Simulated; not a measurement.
Single-point calculation of CuSi₁₆O₃₂ (charge +1) (part 1 of 2)

The run: single-point calculation of CuSi₁₆O₃₂ (defect cell, 49 atoms in the cell, total charge +1). Method and program: DFT PBE, scalar-relativistic, plane waves, PAW, spin-polarised.

The structure derives from an entry of the Crystallography Open Database.

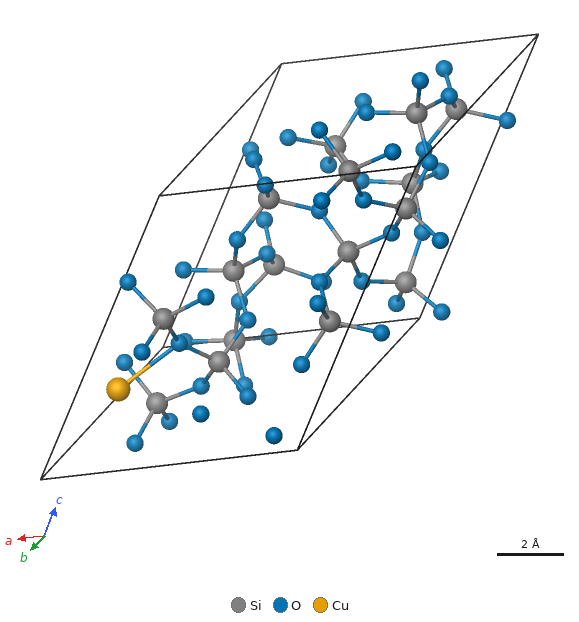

Fig. 1: The structure as given in the input (ball-and-stick view of the cell of the calculation, seen at an oblique angle; bonded neighbours outside the cell are drawn too). Near neighbours in the crystal (not all of them lie inside the picture): Si has 4 O at 1.62 to 1.63 Å; O has 1 Cu at 2.34 to 2.36 Å and 2 Si at 1.63 Å; O has 2 Si at 1.62 to 1.63 Å; Cu has 2 O at 2.34 to 2.36 Å.

### The input
```yaml
crystal:
  lattice:
    - [-4.9329, 4.9329, 6.4645]
    - [4.9329, -4.9329, 6.4645]
    - [4.9329, 4.9329, -6.4645]
  atoms:
    - { symbol: Si, position: [0.6483004489, 0.1411396358, 0.3211712083] }
    - { symbol: Si, position: [0.1766325102, 0.6746289815, 0.3207724107] }
    - { symbol: Si, position: [0.1635558698, 0.1612976204, 0.8285168107] }
    - { symbol: Si, position: [0.6455577774, 0.6417612581, 0.7871844811] }
    - { symbol: Si, position: [0.7972722707, 0.4792546994, 0.0061183658] }
    - { symbol: Si, position: [0.2768543144, 0.9558752875, -0.0080847791] }
    - { symbol: Si, position: [0.2785194012, 0.4618913412, 0.47777874] }
    - { symbol: Si, position: [0.7822478002, 0.9636477129, 0.5273457136] }
    - { symbol: Si, position: [0.0934703848, 0.0911872272, 0.1780509849] }
    - { symbol: Si, position: [0.5871634802, 0.580624167, 0.1774716504] }
    - { symbol: Si, position: [0.6097951693, 0.1083919635, 0.7196049604] }
    - { symbol: Si, position: [0.0837424675, 0.5795775908, 0.6643406302] }
    - { symbol: Si, position: [0.7131819519, 0.0240091853, 0.0068584685] }
    - { symbol: Si, position: [0.217554754, 0.530558612, -0.0083051732] }
    - { symbol: Si, position: [0.2442662664, 0.0576207045, 0.5269081119] }
    - { symbol: Si, position: [0.7022892164, 0.5100382418, 0.4769334426] }
    - { symbol: O, position: [0.1177705253, 0.0651160364, 0.344748442] }
    - { symbol: O, position: [0.5645563446, 0.4931856212, 0.2811398775] }
    - { symbol: O, position: [0.585100674, 0.0600777017, 0.8518321617] }
    - { symbol: O, position: [0.0831873039, 0.5192586228, 0.7989537902] }
    - { symbol: O, position: [0.6444520737, 0.3269303844, 0.4451398733] }
    - { symbol: O, position: [0.203828501, 0.8649317367, 0.4752736712], spin: 0.2 }
    - { symbol: O, position: [0.1637268353, 0.346962828, 0.9607800595] }
    - { symbol: O, position: [0.6338615625, 0.8214943946, 0.9169171646] }
    - { symbol: O, position: [0.458426734, -0.0059835181, 0.1726187293] }
    - { symbol: O, position: [0.981127938, 0.5486564967, 0.2010663402], spin: 0.2 }
    - { symbol: O, position: [0.9747155505, 0.0179330804, 0.7018737464] }
    - { symbol: O, position: [0.458166893, 0.495234558, 0.6564350247] }
    - { symbol: O, position: [0.6492466475, 0.4677065525, 0.0453547771] }
    - { symbol: O, position: [0.1346140733, 0.9476342969, 0.0407937921] }
    - { symbol: O, position: [0.1358786746, 0.4550858294, 0.5257668228] }
    - { symbol: O, position: [0.6477601812, 0.9555895464, 0.5862386677] }
    - { symbol: O, position: [0.7747551225, 0.1038281309, 0.4745207466] }
    - { symbol: O, position: [0.3038110201, 0.6116523875, 0.4436214351] }
    - { symbol: O, position: [0.2971212153, 0.1081992107, 0.9599716848] }
    - { symbol: O, position: [0.7877292428, 0.5916999033, 0.916136484], spin: 0.2 }
    - { symbol: O, position: [0.7255180207, 0.1483580968, 0.2029405411] }
    - { symbol: O, position: [0.2185246338, 0.6747385836, 0.1731493159] }
    - { symbol: O, position: [0.2225433519, 0.1758815952, 0.6986852176] }
    - { symbol: O, position: [0.699810187, 0.6560160665, 0.6540381321] }
    - { symbol: O, position: [0.900290943, 0.0743516789, 0.0455156026] }
    - { symbol: O, position: [0.4083235425, 0.5855951095, 0.0392733221] }
    - { symbol: O, position: [0.4381993569, 0.1294927772, 0.5893545636] }
    - { symbol: O, position: [0.8931968567, 0.5658107257, 0.5258636939] }
    - { symbol: O, position: [0.2221008629, 0.2817966655, 0.2840280402] }
    - { symbol: O, position: [0.7278099569, 0.7736316683, 0.3469673819], spin: 0.2 }
    - { symbol: O, position: [0.7678199625, 0.287463419, 0.8495233885] }
    - { symbol: O, position: [0.2190095253, 0.7745377503, 0.7993602824] }
    - { symbol: Cu, position: [0.8724198973, 0.8686562215, 0.2438291821], spin: 0.19 }
magnetization:
  spin_polarized: true
total_charge: 1
basis:
  ecutwfc: 420
  fft_grid_basis: typed
kpoints:
  mp_grid: { grid: [2, 2, 2] }
hamiltonian:
  xc: pbe
  pseudopotentials: { kind: paw }
scf:
  occupations: { method: gaussian, width: 0.05 }
output:
  forces: true
  stress: false
  eigenvalues: true
  bader: true
  write_density: true
  volumetric_format: npy
  populations: true
```

Launched with:
```bash
dft run input.yaml --threads 4 --pin off --max-ram 10240MiB --backend cpu --events-out ev --progress --plain --runs-dir out
```

### What the program printed
```
Engine: dft, aarch64-unknown-linux-gnu
Pseudopotentials: kind: paw
Pseudopotential: Si, paw, valence charge 4, recommended cutoff 420 eV (normal), Si.paw
Pseudopotential: O, paw, valence charge 6, recommended cutoff 420 eV (normal), O.paw
Pseudopotential: Cu, paw, valence charge 19, recommended cutoff 420 eV (normal), Cu.paw
Functional definition: PBE
  parameter kappa = 0.804
  parameter beta = 0.06672455060314922
  exchange = pbe_x(kappa = kappa, mu = beta*pi^2/3)
  correlation = pbe_c(beta = beta)
Crystal: 49 atoms, lattice volume = 629.216 Å³
Basis set: ecut = 420 eV, 12345 PW (Γ), exchange–correlation on 128×128×128 points (8 copies of the dense FFT grid, shifted against one another)
Bands: 187, of which v1, the nominal top of the filled ones, is band 137 counted from 1 (136 counted from 0)
Symmetry: 1 space group operations
Space group: P1 (ITA 1), of the structure as read, at distance tolerance 8.6e-5 Å
Magnetic group: BNS 1.1 (UNI 1), of the structure as read, at distance tolerance 8.6e-5 Å
k-points: 8
Non-local potential: Si, projectors of the file, l = 0: 2, l = 1: 2, l = 2: 2
Non-local potential: O, projectors of the file, l = 0: 2, l = 1: 2, l = 2: 1
Non-local potential: Cu, projectors of the file, l = 0: 3, l = 1: 2, l = 2: 3, l = 3: 1
PAW form: soft (Blöchl's): semilocal exchange-correlation on the pseudo side does not see the compensation charge
PAW one-centre angular grid: Si, 110 points (default); XC on 64 Gauss nodes
PAW one-centre angular grid: O, 110 points (default); XC on 64 Gauss nodes
PAW one-centre angular grid: Cu, 590 points (default); XC on 64 Gauss nodes
Initial density: superposition of atomic densities (chi_scale 0.1, normalization cell, long waves kept (reshape's long-wave potential 0.70 eV rms))
Starting moments: Σ|m| = 0.99 μB on 5 of 49 sites
Initial wavefunctions: pseudopotential atomic-orbital guess
Functional: x = pbe(κ = 0.804, μ = 0.2195149727645171), c = pbe(β = 0.06672455060314922)
SCF iter   1: F=—  HF=-35046.223843 eV  |F-HF|=—  |Δ(HF+E_count)|=         —  Δρ=7.37e-2 (↑6.80e-2 ↓7.37e-2)  dr2=1.10e2  dr2_m=1.88e-1  M=0.000 μB ∫|m|=0.166 μB  β_m=0.30  ethr=3.10e-3  ⟨swp⟩=6.0  Hψ=13318  notcnv=0  defer=229
preconditioner: auto → Resta (q_TF=auto, 2.375 Å⁻¹)  ε∞=2.9  [insulator: Δε(μ)=1.830 eV  Ē_g=17.612 eV  σ=0.050 eV  W_gap=1.00  n_scr=152 (ndim 8)  ℏωp=24.1 eV  f_vac=0.039  D(μ)=0.00/eV (n_scr^D=0)  ε∞_Penn≈2.9]
spin=Collinear: Resta preconditioning applied to the charge; magnetization (m = ρ↑ − ρ↓) channel mixes plain (no charge-response kernel on spin).
SCF iter   2: F=—  HF=-35018.365130 eV  |F-HF|=—  |Δ(HF+E_count)|=    2.79e1  Δρ=3.34e-2 (↑3.02e-2 ↓3.34e-2)  dr2=2.50e1  dr2_m=9.61e-2  M=0.000 μB ∫|m|=0.135 μB  β_m=0.30  ethr=3.10e-3  ⟨swp⟩=3.0  Hψ=6887  notcnv=0  defer=726
SCF iter   3: F=—  HF=-35012.120560 eV  |F-HF|=—  |Δ(HF+E_count)|=    6.24e0  Δρ=1.64e-2 (↑1.64e-2 ↓1.58e-2)  dr2=3.33e0  dr2_m=5.03e-2  M=0.000 μB ∫|m|=0.110 μB  β_m=0.30  ethr=3.10e-3  ⟨swp⟩=3.0  Hψ=5508  notcnv=0  defer=722
SCF iter   4: F=—  HF=-35012.031884 eV  |F-HF|=—  |Δ(HF+E_count)|=   8.87e-2  Δρ=5.67e-3 (↑3.80e-3 ↓5.67e-3)  dr2=3.17e-1  dr2_m=2.68e-2  M=0.000 μB ∫|m|=0.085 μB  β_m=0.30  ethr=1.22e-3  ⟨swp⟩=3.1  Hψ=5772  notcnv=0  defer=718
SCF iter   5: F=—  HF=-35011.914307 eV  |F-HF|=—  |Δ(HF+E_count)|=   1.18e-1  Δρ=5.46e-3 (↑5.46e-3 ↓3.81e-3)  dr2=3.22e-1  dr2_m=1.43e-2  M=0.000 μB ∫|m|=0.069 μB  β_m=0.30  ethr=1.16e-4  ⟨swp⟩=3.0  Hψ=4706  notcnv=0  defer=718
SCF iter   6: F=—  HF=-35011.907238 eV  |F-HF|=—  |Δ(HF+E_count)|=   7.07e-3  Δρ=3.77e-3 (↑3.77e-3 ↓2.65e-3)  dr2=1.58e-1  dr2_m=7.91e-3  M=0.000 μB ∫|m|=0.054 μB  β_m=0.30  ethr=1.16e-4  ⟨swp⟩=2.0  Hψ=3480  notcnv=0  defer=718
SCF iter   7: F=—  HF=-35011.911872 eV  |F-HF|=—  |Δ(HF+E_count)|=   4.63e-3  Δρ=1.07e-3 (↑1.07e-3 ↓9.03e-4)  dr2=3.60e-3  dr2_m=4.40e-3  M=0.000 μB ∫|m|=0.042 μB  β_m=0.30  ethr=5.78e-5  ⟨swp⟩=3.0  Hψ=3514  notcnv=0  defer=718
Mixer restart at iter 7: flushing history
spin-set hold released at iteration 7 (site moments contracting): the magnetisation degrees of freedom join the quasi-Newton model from the next iteration; the mixer history was flushed
SCF iter   8: F=—  HF=-35011.913762 eV  |F-HF|=—  |Δ(HF+E_count)|=   1.89e-3  Δρ=8.74e-4 (↑6.12e-4 ↓8.74e-4)  dr2=1.69e-3  dr2_m=2.46e-3  M=0.000 μB ∫|m|=0.033 μB  β_m=0.45  ethr=1.31e-6  ⟨swp⟩=2.0  Hψ=5648  notcnv=0  defer=718
SCF iter   9: F=—  HF=-35011.916136 eV  |F-HF|=—  |Δ(HF+E_count)|=   2.37e-3  Δρ=4.88e-4 (↑3.99e-4 ↓4.88e-4)  dr2=4.88e-4  dr2_m=9.59e-4  M=0.000 μB ∫|m|=0.022 μB  β_m=0.73  ethr=6.18e-7  ⟨swp⟩=2.0  Hψ=4466  notcnv=0  defer=718
SCF iter  10: F=—  HF=-35011.917830 eV  |F-HF|=—  |Δ(HF+E_count)|=   1.69e-3  Δρ=9.32e-5 (↑9.32e-5 ↓8.02e-5)  dr2=1.37e-4  dr2_m=2.16e-6  M=0.000 μB ∫|m|=0.002 μB  β_m=0.70  ethr=1.78e-7  ⟨swp⟩=2.0  Hψ=4466  notcnv=0  defer=718
SCF iter  11: F=—  HF=-35011.917822 eV  |F-HF|=—  |Δ(HF+E_count)|=   7.83e-6  Δρ=3.43e-5 (↑3.43e-5 ↓2.76e-5)  dr2=1.28e-5  dr2_m=6.85e-7  M=0.000 μB ∫|m|=0.001 μB  β_m=0.67  ethr=5.01e-8  ⟨swp⟩=2.0  Hψ=4466  notcnv=0  defer=718
SCF iter  12: F=—  HF=-35011.918496 eV  |F-HF|=—  |Δ(HF+E_count)|=   6.74e-4  Δρ=1.73e-5 (↑1.73e-5 ↓1.60e-5)  dr2=3.86e-6  dr2_m=4.31e-7  M=0.000 μB ∫|m|=0.001 μB  β_m=0.84  ethr=4.68e-9  ⟨swp⟩=2.0  Hψ=4434  notcnv=0  defer=718
SCF iter  13: F=—  HF=-35011.918500 eV  |F-HF|=—  |Δ(HF+E_count)|=   3.88e-6  Δρ=6.21e-6 (↑6.21e-6 ↓5.87e-6)  dr2=7.25e-7  dr2_m=2.44e-9  M=0.000 μB ∫|m|=0.000 μB  β_m=0.69  ethr=1.41e-9  ⟨swp⟩=2.0  Hψ=4466  notcnv=0  defer=718
SCF iter  14: F=—  HF=-35011.918500 eV  |F-HF|=—  |Δ(HF+E_count)|=   1.01e-7  Δρ=1.27e-6 (↑1.27e-6 ↓1.11e-6)  dr2=2.78e-8  dr2_m=1.61e-9  M=0.000 μB ∫|m|=0.000 μB  β_m=0.77  ethr=3.65e-11  ⟨swp⟩=15.3  Hψ=19597  notcnv=0
SCF iter  15: F=-35011.918500 eV  HF=-35011.918500 eV  |F-HF|=2.37e-9  |Δ(HF+E_count)|=   2.52e-8  Δρ=5.66e-7 (↑5.66e-7 ↓5.33e-7)  dr2=5.32e-9  dr2_m=2.60e-10  M=0.000 μB ∫|m|=0.000 μB  ethr=1.02e-11  ⟨swp⟩=3.0  Hψ=6862  notcnv=0
SCF 1 converged in 15 iterations: F = -35011.918500 eV  dr2 = 5.32e-9
  greatest PAW one-centre occupation: 1.000 electrons in one spin orbital (limit 2), on the Cu atom at site 48 (counted from 0), in its partial waves of l = 1
```

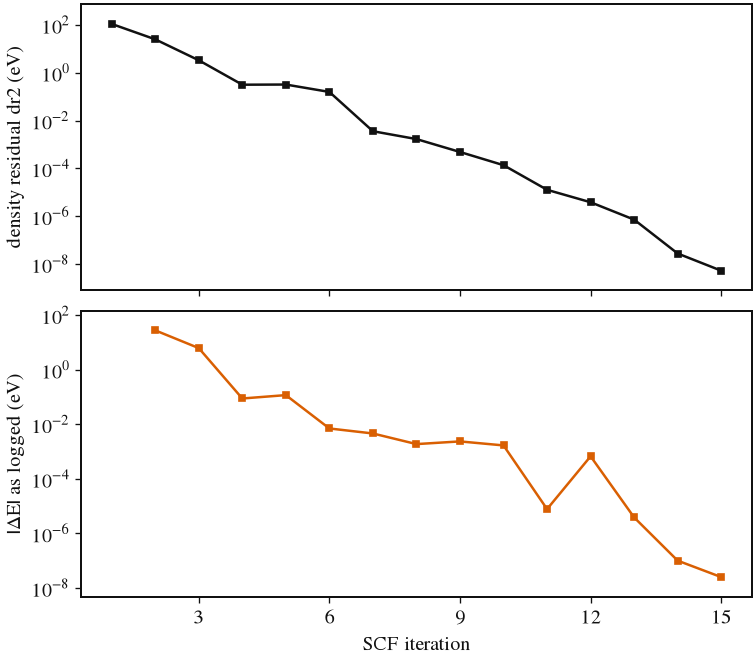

Fig. 2: Convergence of the self-consistent field: density residual dr2 and size of the energy change against the SCF iteration. The residual falls almost steadily, with no more than small rises.

```
WARN: the starting moments were not kept: the SCF closed with an absolute magnetisation of 1.7e-5 μB, where they sum to 0.99 μB in size (5 sites). That is at most 0.1 of that sum. Measured as dr2_m measures the in/out step, that magnetisation stands 3.9e-11 eV from none, at or under the dr2_threshold of 1.0e-7 eV: it is no larger than a step whose dr2_m would equal this threshold. The system may hold no moment; this SCF shows only that its start led to no more than that. To try another start: raise the starting moments (crystal.atoms[].spin, magnetization.per_species, magnetization.initial_magnetization, or on a non-collinear deck that types none of these the spinor_matrix: blocks that start its atoms; where the total moment is fixed, keep their sum and leave initial_magnetization as it is; typed ones take the place of any that the run laid by itself, positive ones on a crystal's lanthanoids without a Hubbard term where scf.initial_density.shell_occupations: [] is typed) or, if the notice of its spin-set hold's release reads "site moments contracting" or "site moments show no strong build", lengthen the hold (scf.mixing.spin_hold: { on: { confirm: 4 } }). Each may lead to a state that holds a moment. A second SCF, from the converged charge density, with the starting moments and any scf.initial_density.shell_occupations laid on it anew, would have followed, and was not run: the deck does not ask for one (magnetization.retry_lost_moments is false, the default). To let it run, set magnetization.retry_lost_moments: true and run the deck again, where that key's refused combinations let it; where memory then withholds it, that run's warning says so.
SCF converged after 15 iterations
Magnetization: 0.0000 μB (137.0000 up, 137.0000 down)
Absolute magnetization: 0.0000 μB (∫|ρ↑−ρ↓|, with the PAW one-centre terms)
Spin contamination: 0.0000 ħ² per cell (⟨S²⟩ above its minimum at these occupations)
Per-site moments (μB) at R_I (Å): [(1.360001076280342e-9, 0.6679382263951896), (1.888962542635973e-7, 0.6679814284356421), (1.7558555935173872e-9, 0.6709002270646316), (9.117893258617464e-8, 0.6700070559205925), (1.8589077911338671e-7, 0.6688586922585236), (8.450899174874432e-10, 0.6699152453824935), (2.9263064358842006e-9, 0.6701082342072995), (7.785298275552687e-8, 0.6689192400194272), (-5.7452244592910696e-9, 0.6675800162257884), (7.086891502413906e-8, 0.6671815414816075), (4.4218706323491e-9, 0.6698173679965463), (1.5001234571341388e-9, 0.6696288057675338), (1.697316819598763e-9, 0.6688622979521165), (5.9219370947628745e-9, 0.6699322166421844), (8.912144278630833e-8, 0.6684863697200296), (-1.064660363197369e-9, 0.6701619730509973), (2.4427846696925685e-7, 0.6721759511810993), (9.045845279976377e-8, 0.6697598184261183), (2.8978759785610265e-9, 0.670018147936533), (-2.3928987932898264e-9, 0.6699322166421844), (-2.0088276209298594e-10, 0.6700542139869158), (-1.900179899732732e-6, 0.6679814284356421), (-2.030610495658463e-9, 0.6709738740118164), (3.8403254637722786e-8, 0.673250031208451), (-1.0562557778249396e-8, 0.6711120407390699), (-1.8105489241096333e-6, 0.6688586922585236), (3.1736216920662216e-8, 0.6689192400194272), (5.063567055757088e-8, 0.6700070559205925), (1.4036692315592316e-7, 0.6671815414816075), (-5.427580238677766e-9, 0.6686804744294294), (-7.294119689918582e-9, 0.6697336012995793), (5.0164016813705487e-8, 0.6705422677029226), (5.425317780253061e-8, 0.6679382263951896), (1.0741131027624903e-7, 0.6699742115479648), (-5.4431072838198184e-9, 0.6709119605271342), (-1.8165243533245335e-6, 0.6733235173647207), (-4.503326943235219e-9, 0.6688622979521165), (9.815752605261701e-8, 0.6712732132758515), (6.21266369133526e-8, 0.6684863697200296), (5.275635139868561e-8, 0.6702293159807884), (-4.619428970400151e-9, 0.6675800162257884), (4.9824108057593606e-8, 0.6685730831544107), (6.089062418775283e-8, 0.6706227629808392), (-1.2080986902794337e-8, 0.6696288057675338), (1.5554552231233528e-8, 0.6694935832305181), (-1.7046456326098266e-6, 0.6714496095416767), (9.620427289679437e-8, 0.6698173679965463), (-3.856213869074309e-9, 0.6699152453824935), (2.7380473796619736e-7, 0.9646012632637123)]
Free energy (F): -35011.918500 eV
Harris-Foulkes:  -35011.918500 eV  (|F-HF|=2.37e-9)
Internal energy: -35011.918500 eV  (E = F + TS)
E sigma→0 (E₀):  -35011.918500 eV
Fermi energy:    4.928899 eV
--- Per-component energies (eV) ---
  E_band       = -1653.440458
  E_kinetic    = 6722.189711
  E_local      = -22469.672899  (includes V_loc(G=0)·N_el)
  E_nonlocal   = 2336.481267
  E_hartree    = 8683.853527
  E_xc         = -3345.869771
  E_vxc        = -3893.385994  (∫ρ·V_xc dr)
  E_paw        = -14982.165729  (= ΣΔE_a)
  E_vpaw       = -1716.835433  (= ΣTr[D̂ρ^β])
  E_aug_tail   = 0.082811  (compensation charges beyond the density's cutoff)
  E_ewald      = -11956.817417
  E_smearing   = -0.000000  (= −TS)
  E_closure    = -0.000000  (closes the sum)
  E_deformation_potential = 11.862088  (in the stress; not in F)
  Σ components = -35011.918500   (vs F -35011.918500, Δ=0.00e0)
--- Forces (eV/Å), atoms counted from 1 ---
  atom   1  Si     0.58022102    -0.68876331    -0.08541572
  atom   2  Si    -0.67778008     0.58696363     0.10916730
  atom   3  Si     0.40154525     0.40831606    -0.00824569
  atom   4  Si    -0.86262500    -0.89067359     0.01068127
  atom   5  Si    -1.03248797     0.34033616    -0.66735383
  atom   6  Si    -0.17668579    -0.08123665     0.06269778
  atom   7  Si     0.15317437    -0.11402236    -0.03664540
  atom   8  Si     1.30330653     0.33970933    -0.56355521
  atom   9  Si    -0.37080599    -0.45164884     1.15571329
  atom  10  Si    -0.43997774    -0.37632792    -1.19778424
  atom  11  Si     0.01514249     0.02262410     0.00415131
  atom  12  Si     0.05875686     0.06208206     0.00271012
  atom  13  Si     0.33828983    -0.94965280     0.66010588
  atom  14  Si    -0.07854023    -0.18492185    -0.06399052
  atom  15  Si     0.34315099     1.28337240     0.59227244
  atom  16  Si    -0.11651654     0.16181509     0.02121884
  atom  17  O     -0.10742121    -0.53237483    -1.73684722
  atom  18  O      0.09422660    -0.11042743     0.30311507
  atom  19  O     -0.05199342     0.13260961    -0.08903169
  atom  20  O      0.01560753     0.04784184    -0.05208213
  atom  21  O     -0.11491740     0.08021624    -0.06160929
  atom  22  O      0.34028302    -0.74905001    -0.17442604
  atom  23  O     -0.07748881    -0.00833945    -0.00965083
  atom  24  O      0.44785209     1.04637190    -0.19489659
  atom  25  O     -0.02491725     0.25440111     0.10017534
  atom  26  O      0.40634357    -0.44651377     0.06051425
  atom  27  O     -0.33564384    -0.38070969    -0.01459598
  atom  28  O      0.11153527     0.27922182     0.14842263
  atom  29  O      0.22292509     0.00007778     0.46426758
  atom  30  O      0.29616004     0.01629282    -0.25282055
  atom  31  O     -0.13159662     0.02385410     0.01662266
  atom  32  O     -0.26023958     0.01153066     0.14561391
  atom  33  O     -0.75832275     0.33868989     0.15642459
  atom  34  O      0.07942378    -0.12054365     0.06300009
  atom  35  O     -0.00533361    -0.07990846     0.01796126
  atom  36  O      1.06964796     0.47594494     0.15589139
  atom  37  O     -0.41996295     0.38398065    -0.07768209
  atom  38  O      0.24690066    -0.02106182    -0.10615252
  atom  39  O     -0.39085891    -0.34137452     0.01486969
  atom  40  O      0.26801200     0.11387369    -0.14340417
  atom  41  O     -0.00126953     0.20116216    -0.42550273
  atom  42  O      0.01517054     0.30296757     0.26247326
  atom  43  O      0.00428246    -0.25248014    -0.14761957
  atom  44  O      0.02348393    -0.13885331    -0.01628446
```

Run time: the run behind this (49 atoms in its input) needed 3.5 min on 4 threads of Arm Neoverse V1, with a peak memory of 3.3 GiB. The host was shared, and the program was a development build.
